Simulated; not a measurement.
# Band-structure calculation of ReS2 (part 2 of 2)

ReS2 (24 atoms in the cell); DFT PBEsol, scalar-relativistic, plane waves, PAW, no spin polarisation; cutoff 420 eV, 6×6×2 k-mesh, Gaussian smearing of 0.02 eV. The structure derives from a Materials Project entry.

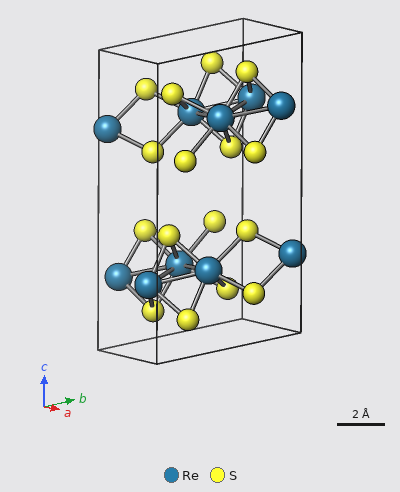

The structure as given in the input (ball-and-stick view of the cell of the calculation, seen slightly off an axis).

Output, continued:
```
  k-point 2: bands = ["-70.0737", "-70.0737", "-70.0352", "-70.0352", "-70.0351", "-70.0351", "-70.0346", "-70.0346", "-32.2865", "-32.2865", "-32.2524", "-32.2524", "-32.2021", "-32.2021", "-32.0316", "-32.0316", "-31.9498", "-31.9498", "-31.9479", "-31.9479", "-31.9421", "-31.9420", "-31.9124", "-31.9124", "-31.8920", "-31.8920", "-31.8598", "-31.8598", "-31.7714", "-31.7714", "-31.7491", "-31.7490", "-4.9497", "-4.8475", "-3.5711", "-3.4885", "-3.1705", "-3.1417", "-3.0393", "-3.0389",
      "-2.7630", "-2.7147", "-2.6127", "-2.5870", "-2.2520", "-2.2394", "-2.1875", "-2.1794", "2.9491", "2.9734", "3.0052", "3.0616", "3.0733", "3.1007", "3.6767", "3.9909", "4.2968", "4.4563", "4.6824", "4.6888", "4.7846", "4.8195", "5.2790", "5.3029", "5.3442", "5.3684", "5.6413", "5.6771", "5.8630", "5.8819", "5.9379", "5.9490", "6.0658", "6.0902", "6.1513", "6.1967", "6.3263", "6.4061", "6.7819", "6.8321",
      "6.9440", "7.0546", "7.1512", "7.2373", "7.2664", "7.5118", "7.6469", "7.7700", "7.8648", "7.9908", "8.0480", "8.1947", "8.3738", "8.3746", "8.5377", "8.6033", "8.7840", "8.8340", "8.9688", "9.1478", "9.1512", "9.2252", "9.4452", "9.5306", "9.7223", "9.7244", "9.7902", "9.8672", "11.4586", "11.4699", "11.9384", "12.0150", "12.0584", "12.0740", "12.2420", "12.2639", "12.3514", "12.3968", "12.4566", "12.6001",
      "12.8983", "12.9256", "12.9876", "13.1834", "13.2735", "13.3116", "13.7767", "13.7823", "13.8450", "13.8698", "13.9647", "14.0318", "14.1250", "14.2122", "14.4146", "14.5433", "15.2471", "15.2726", "15.5536", "15.6510", "15.7448", "16.0133", "16.0712", "16.3496", "16.7123", "16.7149", "17.2063", "17.2615", "17.3222", "17.5718", "17.8262", "17.9378", "18.1714", "18.2687", "18.4085", "18.5958", "18.7362", "18.8441", "18.8510", "18.9852",
      "19.1501", "19.3092", "19.3333", "19.5070", "19.6450", "19.8490", "19.8968", "20.2776"]
  k-point 39: bands = ["-70.0704", "-70.0704", "-70.0465", "-70.0465", "-70.0349", "-70.0349", "-70.0267", "-70.0267", "-32.2657", "-32.2657", "-32.2377", "-32.2377", "-32.1003", "-32.1003", "-32.0922", "-32.0922", "-32.0173", "-32.0173", "-31.9689", "-31.9689", "-31.9461", "-31.9461", "-31.9187", "-31.9187", "-31.9149", "-31.9149", "-31.7935", "-31.7935", "-31.7870", "-31.7870", "-31.7582", "-31.7582", "-4.0815", "-4.0814", "-3.9642", "-3.9640", "-3.3119", "-3.3118", "-3.1388", "-3.1386",
      "-3.0202", "-3.0202", "-2.5640", "-2.5639", "-2.5177", "-2.5176", "-2.1412", "-2.1412", "3.7163", "3.7163", "3.7484", "3.7486", "3.9565", "3.9569", "4.1095", "4.1103", "4.2403", "4.2408", "4.5438", "4.5439", "4.8571", "4.8575", "4.9839", "4.9842", "5.4040", "5.4049", "5.5258", "5.5260", "5.6068", "5.6069", "5.6790", "5.6793", "5.8358", "5.8358", "6.0709", "6.0715", "6.3610", "6.3612", "6.5079", "6.5079",
      "6.8098", "6.8100", "6.9624", "6.9624", "7.1171", "7.1171", "7.5821", "7.5824", "7.8393", "7.8397", "8.0165", "8.0169", "8.1280", "8.1286", "8.3713", "8.3715", "8.6256", "8.6267", "9.0740", "9.0747", "9.1825", "9.1834", "9.4019", "9.4020", "9.4480", "9.4483", "9.5474", "9.5475", "11.6016", "11.6019", "11.7686", "11.7687", "11.9119", "11.9121", "11.9896", "11.9898", "12.1888", "12.1894", "12.5034", "12.5036",
      "12.5862", "12.5871", "12.6611", "12.6615", "13.2678", "13.2684", "13.4961", "13.4974", "13.7924", "13.7934", "13.9370", "13.9372", "14.2095", "14.2102", "14.4611", "14.4619", "16.6443", "16.6448", "16.7403", "16.7406", "17.2815", "17.2818", "17.4824", "17.4830", "17.6151", "17.6157", "17.8936", "17.8947", "18.2579", "18.2582", "18.5586", "18.5609", "18.7435", "18.7458", "18.8782", "18.8802", "19.1631", "19.1644", "19.3517", "19.3521",
      "19.5560", "19.5569", "19.7490", "19.7508", "20.0438", "20.0460", "20.1480", "20.1481"]
--- Löwdin populations: 24 sites ---
  site symbol       q [e]
     0     Re     14.5167
     1     Re     14.5167
     2     Re     14.5074
     3     Re     14.5167
     4     Re     14.5167
     5     Re     14.5074
     6     Re     14.5074
     7     Re     14.5074
     8      S      6.2377
     9      S      6.0729
    10      S      6.1368
    11      S      6.0272
    12      S      6.0272
    13      S      6.1368
    14      S      6.1368
    15      S      6.1368
    16      S      6.0730
    17      S      6.2377
    18      S      6.2377
    19      S      6.2377
    20      S      6.0272
    21      S      6.0272
    22      S      6.0729
    23      S      6.0730
  spilling = 0.009284 (of n_electrons = 216.000000)
```

File populations.tsv:
```
# site	symbol	l	j	q
# orbitals = lowdin
# n_electrons = 216.000000
# spilling = 0.009284
0	Re	0_5S	-	1.968849
0	Re	0_6S	-	0.657292
0	Re	1_5P	-	5.996019
0	Re	2_5D	-	5.894519
1	Re	0_5S	-	1.968849
1	Re	0_6S	-	0.657291
1	Re	1_5P	-	5.996020
1	Re	2_5D	-	5.894491
2	Re	0_5S	-	1.967473
2	Re	0_6S	-	0.661049
2	Re	1_5P	-	5.996243
2	Re	2_5D	-	5.882643
3	Re	0_5S	-	1.968849
3	Re	0_6S	-	0.657291
3	Re	1_5P	-	5.996020
3	Re	2_5D	-	5.894491
4	Re	0_5S	-	1.968849
4	Re	0_6S	-	0.657292
4	Re	1_5P	-	5.996019
4	Re	2_5D	-	5.894519
5	Re	0_5S	-	1.967474
5	Re	0_6S	-	0.661051
5	Re	1_5P	-	5.996244
5	Re	2_5D	-	5.882606
6	Re	0_5S	-	1.967474
6	Re	0_6S	-	0.661051
6	Re	1_5P	-	5.996244
6	Re	2_5D	-	5.882606
7	Re	0_5S	-	1.967473
7	Re	0_6S	-	0.661049
7	Re	1_5P	-	5.996243
7	Re	2_5D	-	5.882643
8	S	0_3S	-	1.792478
8	S	1_3P	-	4.445178
9	S	0_3S	-	1.806455
9	S	1_3P	-	4.266488
10	S	0_3S	-	1.799283
10	S	1_3P	-	4.337541
11	S	0_3S	-	1.809503
11	S	1_3P	-	4.217652
12	S	0_3S	-	1.809505
12	S	1_3P	-	4.217648
13	S	0_3S	-	1.799267
13	S	1_3P	-	4.337533
14	S	0_3S	-	1.799283
14	S	1_3P	-	4.337541
15	S	0_3S	-	1.799267
15	S	1_3P	-	4.337533
16	S	0_3S	-	1.806466
16	S	1_3P	-	4.266518
17	S	0_3S	-	1.792480
17	S	1_3P	-	4.445179
18	S	0_3S	-	1.792478
18	S	1_3P	-	4.445178
19	S	0_3S	-	1.792480
19	S	1_3P	-	4.445179
20	S	0_3S	-	1.809503
20	S	1_3P	-	4.217652
21	S	0_3S	-	1.809505
21	S	1_3P	-	4.217648
22	S	0_3S	-	1.806455
22	S	1_3P	-	4.266488
23	S	0_3S	-	1.806466
23	S	1_3P	-	4.266518
```

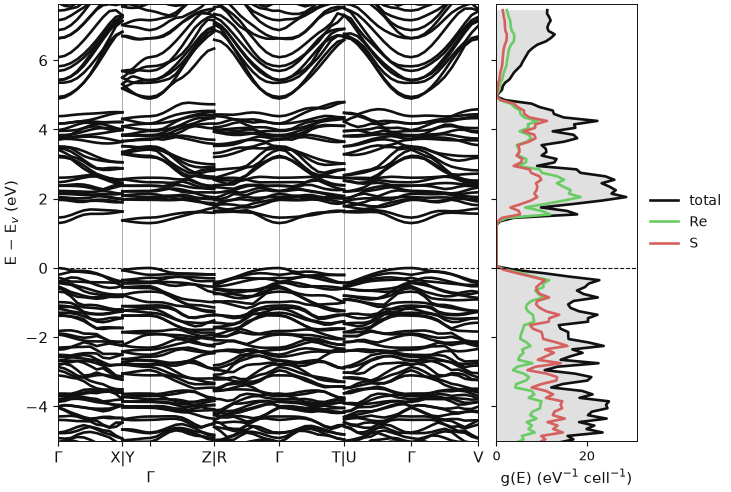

Band structure along Γ–X|Y–Γ–Z|R–Γ–T|U–Γ–V and density of states (projected on Löwdin-orthogonalised atomic shells), with energies from the valence-band top. There is a gap of 1.30 eV on this path, direct, at Γ.

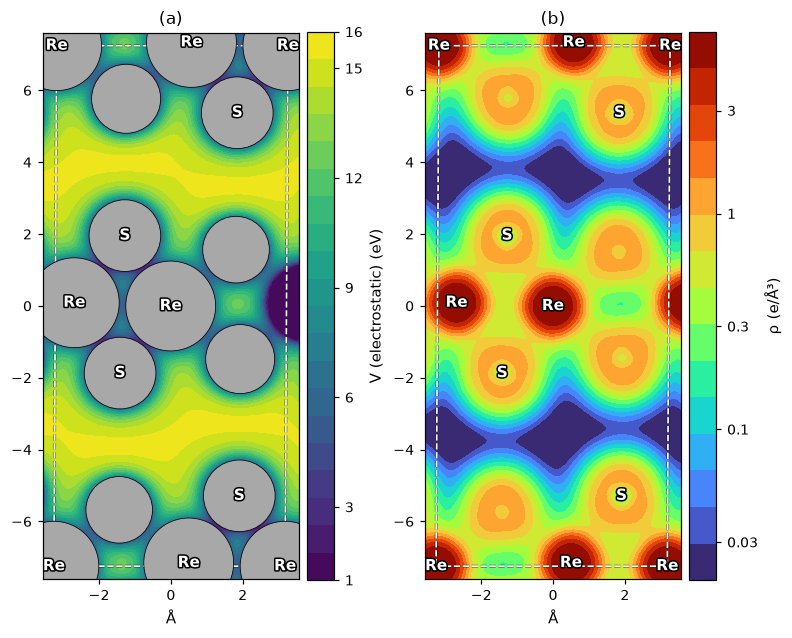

(a) electrostatic potential (local pseudopotential plus Hartree) felt by an electron; (b) valence electron density on the (101) plane of the calculation cell. Grey discs, where drawn, cover atomic cores. Atoms in the plane: Re and S. Re–S (2.34 Å): ρ is about 0.7 e/Å³ halfway. Re–Re (2.69 Å): the density is about 0.52 e/Å³ at the midpoint. Re–S (2.35 Å): the density is about 0.69 e/Å³ at the midpoint. Away from the nuclei the density in this plane falls to 0.009 e/Å³ at its lowest. Outside the cores the potential energy rises away from the atoms and is highest about 1.8 Å from the nearest atoms; outside the discs it spans about 14 eV, and its zero is arbitrary. In a PAW calculation such maps are meaningful between the atoms, not at the nuclei.

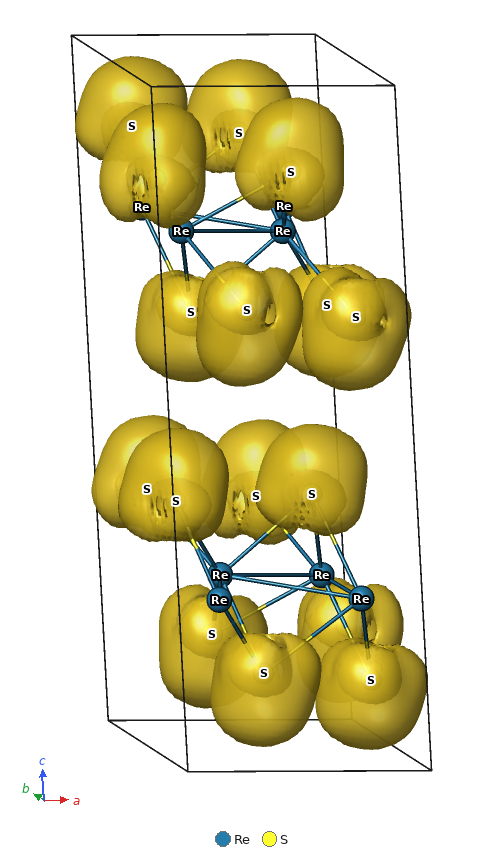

Isosurface of the ELF at 0.75 (yellow), seen slightly off an axis. Only the valence region is drawn (cores and ρ < 0.01 e/Å³ removed). Sticks mark near contacts. The outline is the calculation cell. Profiles from the grid: Re–S (2.31 Å): the ELF is about 0.40 at the midpoint. Re–Re (2.69 Å): the ELF is about 0.45 at the midpoint.

The run was set up as follows.

Input file:
```yaml
crystal:
  lattice:
    - [6.3324467183, -0.0060582862, -0.0008491052]
    - [3.104321176, 5.6387905585, -0.0035494652]
    - [0.124291672, 3.331776969, 12.6597700328]
  atoms:
    - { symbol: Re, position: [0.187620671, 0.0655471637, 0.2458060544] }
    - { symbol: Re, position: [0.3127747504, 0.4350738807, 0.2541597025] }
    - { symbol: Re, position: [0.7618416717, 0.0368897902, 0.2488066724] }
    - { symbol: Re, position: [0.6872252496, 0.5649261193, 0.7458402975] }
    - { symbol: Re, position: [0.812379329, 0.9344528363, 0.7541939456] }
    - { symbol: Re, position: [0.2614469378, 0.5362675406, 0.7488416476] }
    - { symbol: Re, position: [0.7385530622, 0.4637324594, 0.2511583524] }
    - { symbol: Re, position: [0.2381583283, 0.9631102098, 0.7511933276] }
    - { symbol: S, position: [0.9088522796, 0.7090378613, 0.1570826304] }
    - { symbol: S, position: [0.5988945875, 0.7824683725, 0.8734538226] }
    - { symbol: S, position: [0.3668696438, 0.7481161239, 0.1439131038] }
    - { symbol: S, position: [0.1417980605, 0.7269754283, 0.8875400649] }
    - { symbol: S, position: [0.3578025083, 0.7724084382, 0.6124946511] }
    - { symbol: S, position: [0.133521802, 0.7525061183, 0.3560475964] }
    - { symbol: S, position: [0.6331303562, 0.2518838761, 0.8560868962] }
    - { symbol: S, position: [0.866478198, 0.2474938817, 0.6439524036] }
    - { symbol: S, position: [0.0992943073, 0.2830846662, 0.3734228294] }
    - { symbol: S, position: [0.5915434359, 0.7915845762, 0.3428833421] }
    - { symbol: S, position: [0.0911477204, 0.2909621387, 0.8429173696] }
    - { symbol: S, position: [0.4084565641, 0.2084154238, 0.6571166579] }
    - { symbol: S, position: [0.8582019395, 0.2730245717, 0.1124599351] }
    - { symbol: S, position: [0.6421974917, 0.2275915618, 0.3875053489] }
    - { symbol: S, position: [0.4011054125, 0.2175316275, 0.1265461774] }
    - { symbol: S, position: [0.9007056927, 0.7169153338, 0.6265771706] }
basis:
  ecutwfc: 420
kpoints:
  mp_grid: { grid: [6, 6, 2] }
  band_path:
    path:
      - [[0.0, 0.0, 0.0], [0.5, 0.0, 0.0]]
      - [[0.0, 0.0, -0.5], [0.0, 0.0, 0.0], [0.0, 0.5, 0.5]]
      - [[0.5, 0.5, 0.0], [0.0, 0.0, 0.0], [0.0, 0.5, 0.0]]
      - [[0.5, 0.5, 0.5], [0.0, 0.0, 0.0], [0.5, 0.0, -0.5]]
    npoints: 10
hamiltonian:
  xc: pbesol
scf:
  occupations: { method: gaussian, width: 0.02 }
  n_extra_bands: 60
output:
  forces: true
  stress: true
  eigenvalues: true
  populations: true
  dos: { projected: true, de: 0.02, nscf_kmesh: { grid: [9, 9, 3] } }
  bader: false
  write_density: true
  write_potential: true
  elf: true
  volumetric_format: npy
```

Run as:
```bash
dft run input.yaml --threads 8 --pin off --max-ram 22528MiB --backend cpu --events-out ev --progress --plain --runs-dir out
```

Key numbers:

```tsv
quantity	value
outcome	converged
space group (tolerance 0.01 Å)	P-1 (2)
electrons treated	216
free energy	−100071.7584 eV
Fermi energy	10.630 eV
gap on the k-point mesh	1.30 eV
gap on the band path	1.30 eV
pressure	0.00 GPa
largest force (length of the vector)	0.006 eV/Å
hardware	8 threads of Intel Xeon @ 2.50GHz (Skylake/Cascade Lake), 189 GiB of memory available, shared host
wall time	3.5 min (CPU time 27 min)
peak memory	6.7 GiB
```

Notes:

Spin–orbit coupling is left out, which matters for Re.
